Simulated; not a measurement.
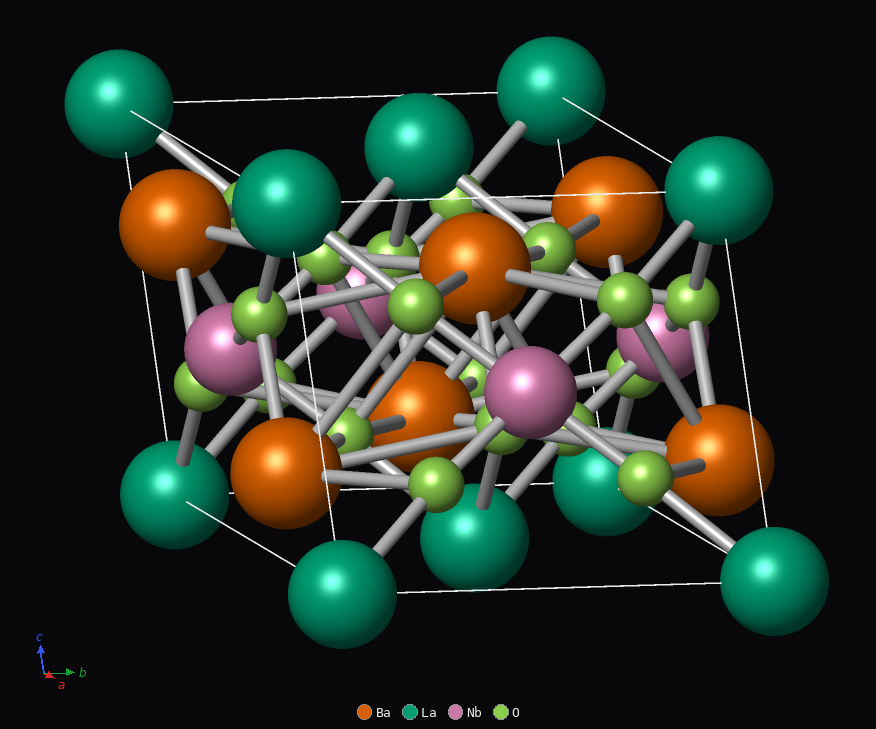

Drawn in the ball-and-stick manner and seen slightly off an axis. The conventional unit cell is drawn as a box. Cell: a = 10.60 Å, b = 6.16 Å, c = 6.13 Å, α = 90.00°, β = 125.06°, γ = 90.00°.

Provenance: a measured structure from the Crystallography Open Database, scaled to 104.9 % of the listed volume; not relaxed. It was run through an electronic-structure code as a DFT input.

In words:

Answer. The structure is one of Ba2LaNbO6. Space group: C2/m (No. 12). Lattice: base-centred monoclinic. One cell contains 4 Ba, 2 La, 2 Nb, 12 O, 20 atoms in all. Ba is linked to twelve O at about 2.6 to 3.5 Å. The neighbours of La are six O in a distorted octahedral arrangement at about 2.4 to 2.5 Å. Nb bonds to six O in a distorted octahedral arrangement at about 2.0 Å. Each O atom is coordinated by four Ba, one Nb and one La (about 2.6 to 3.5 Å to Ba, 2.0 Å to Nb, 2.4 to 2.5 Å to La). The bonds build a three-dimensional framework.

Level of theory and settings: DFT, PAW plane waves, r2SCAN, a basis cut at 500 eV, k-points about 0.25 Å⁻¹ apart, Gaussian smearing of 0.026 eV, no spin polarisation.

Classify it as metallic or gapped, with the value.

Answer. An insulator at this level, with a gap of 3.52 eV on the k-mesh.

What net charge does each kind of atom have (Bader)?

Answer. Ba +1.58 e; La +2.08 e; Nb +2.88 e; O -1.35 e.

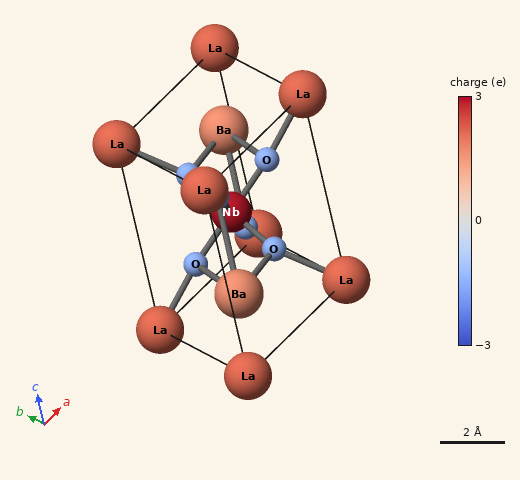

The atoms coloured by those charges. The run's cell of 10 atoms is drawn in a reduced setting, so axes and origin can differ from the first picture.

Has the structure come to rest?

Answer. No. The largest force is 1.67 eV/Å, on O. The pressure is 0.7 GPa. The stress isn't hydrostatic: its largest component is 2.2 GPa in size.

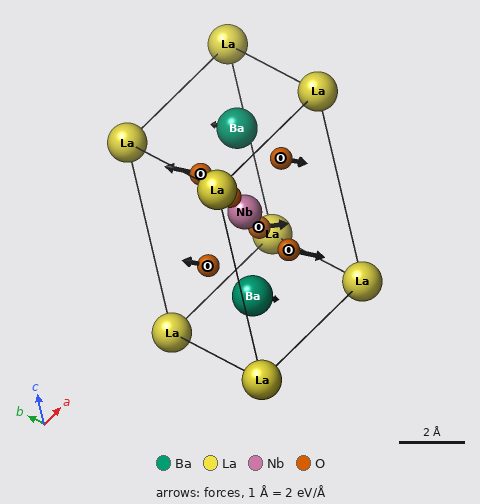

The forces as arrows. The run's cell of 10 atoms is drawn in a reduced setting, so axes and origin can differ from the first picture.

Cost: the run behind this (10 atoms in its input) took 93 s of wall time on one thread (processor not recorded). The program was a development build.
